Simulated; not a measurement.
System: EuAgAs, space group P6_3/mmc (No. 194), 6 atoms in the cell.

```cif
data_structure
_symmetry_space_group_name_H-M 'P 1'
_symmetry_Int_Tables_number 1
_cell_length_a 4.4934
_cell_length_b 4.4934
_cell_length_c 8.0665
_cell_angle_alpha 90.000
_cell_angle_beta 90.000
_cell_angle_gamma 120.000
_cell_volume 141.05
loop_
_atom_site_label
_atom_site_type_symbol
_atom_site_fract_x
_atom_site_fract_y
_atom_site_fract_z
_atom_site_occupancy
Eu1 Eu 0.00000 0.00000 0.00000 1
Eu2 Eu 0.00000 0.00000 0.50000 1
As1 As 0.33330 0.66670 0.25000 1
As2 As 0.66660 0.33330 0.75000 1
Ag1 Ag 0.33330 0.66670 0.75000 1
Ag2 Ag 0.66660 0.33330 0.25000 1
```

Computed with an electronic-structure code: DFT with PBE, PAW plane waves, spin-polarised, 6×6×3 k mesh, Fermi-Dirac smearing of 0.1 eV.

What Bader charges does it give?

The Bader charges are Eu +1.34 e, Ag −0.34 e and As −1.00 e. Summed over the cell, Eu gives up most (2.7 e) and As takes most (2.0 e). As has the largest basins, 27.3 Å³ on average, and Eu the smallest, 20.7 Å³.

This magnetic state lies 6 meV an atom above the lowest one found. Spin-orbit coupling is left out, which matters for Eu.

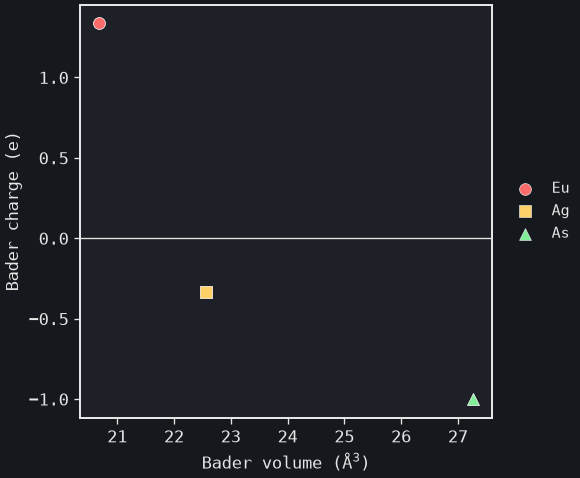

Bader charges of the atoms (positive: electrons lost), against the volumes of their basins.

Timing: the run behind this (6 atoms in its input) took 77 s (wall time) on one thread (processor not recorded). The program was a development build.
